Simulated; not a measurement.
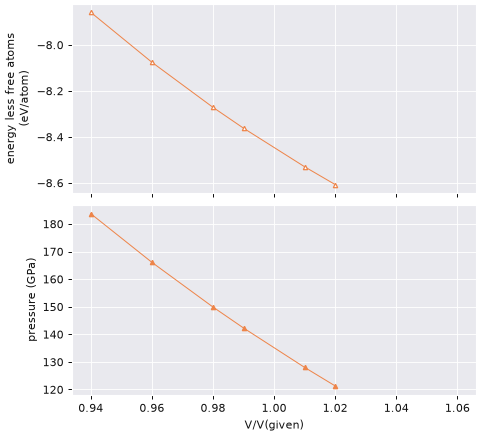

Plotted: energy less free atoms and pressure against V/V(given) for TaN, space group P6_3mc (No. 186).

Cell as given: a = 3.050 Å, b = 3.050 Å, c = 4.940 Å, α = 90.00°, β = 90.00°, γ = 120.00°; 4 atoms.

Computed with an electronic-structure code: periodic Kohn-Sham DFT of a crystal at fixed atoms, scaled to the stated factor times the given cell; pressure positive in compression, energy less spherical unpolarised free atoms. Level: PBE.

| setting | value |
| --- | --- |
| method | all-electron LAPW |
| relativity | scalar |
| k mesh | 9×9×5 |
| occupations | Fermi–Dirac |
| smearing width | 0.01 eV |
| basis error target | 1 (meV/atom) |
| nucleus | Gaussian |

V(given) is 9.95 Å³/atom.

The points at V/V(given) 1.04 and 1.06 are left out of the plot. What values does the calculation give there?

```json
{"V/V(given)": "1.04", "energy less free atoms (eV/atom)": "-8.75", "pressure (GPa)": "108.7"}
{"V/V(given)": "1.06", "energy less free atoms (eV/atom)": "-8.88", "pressure (GPa)": "97.1"}
```

Limits of the calculation: cell far from its zero-pressure volume; no spin-orbit coupling on heavy atoms; the volumes run don't bracket the minimum of the energy, so any equilibrium value is extrapolated; the atomic fractions, and in a volume scan the shape, are frozen while scaling, which makes layered, chain and framework solids too stiff.

Cost: 8 timed runs behind this (inputs of 4 atoms) took 57 to 99 s of wall time each (median 78 s), on one thread of Intel Xeon 6975P-C (Granite Rapids). Launch command: `dft run input.yaml --threads 1 --pin off --max-ram 4096MiB --backend cpu --events-out ev --progress --plain --runs-dir out`. The hosts were shared, so the times are rough. The program was a development build.
